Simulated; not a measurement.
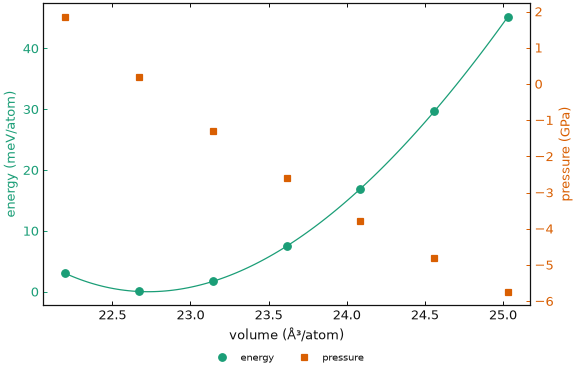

Plotted: energy and pressure against volume for InGaP₂, space group R3m (No. 160).

Cell as given: a = 7.035 Å, b = 7.035 Å, c = 7.035 Å, α = 33.50°, β = 33.50°, γ = 33.50°; 4 atoms.

Computed with an electronic-structure code: plane-wave DFT, no spin polarisation; energies at scaled volumes of the given cell, shape and fractions fixed, counted from the fit's minimum, third-order Birch-Murnaghan fit. Level: PBEsol.

k mesh 8×8×8; occupations Fermi–Dirac; smearing width 0.05 eV; potentials built-in PAW; wave cutoff 420 eV; density cutoff 1680 eV.

Give the values behind the plot as a table.

```tsv
volume (Å³/atom)	energy (meV/atom)	pressure (GPa)
22.20	3.02	1.86
22.67	0.04	0.19
23.14	1.70	-1.29
23.62	7.48	-2.61
24.09	16.93	-3.78
24.56	29.64	-4.82
25.03	45.23	-5.74
```

Caveats: the atomic fractions, and in a volume scan the shape, are frozen while scaling, which makes layered, chain and framework solids too stiff.

A run of the PBEsol equation of state behind this (4 atoms in its input) took 59 s on one thread of Intel Xeon at 2.3 GHz. The host was shared, so the time is rough. The program was a development build.
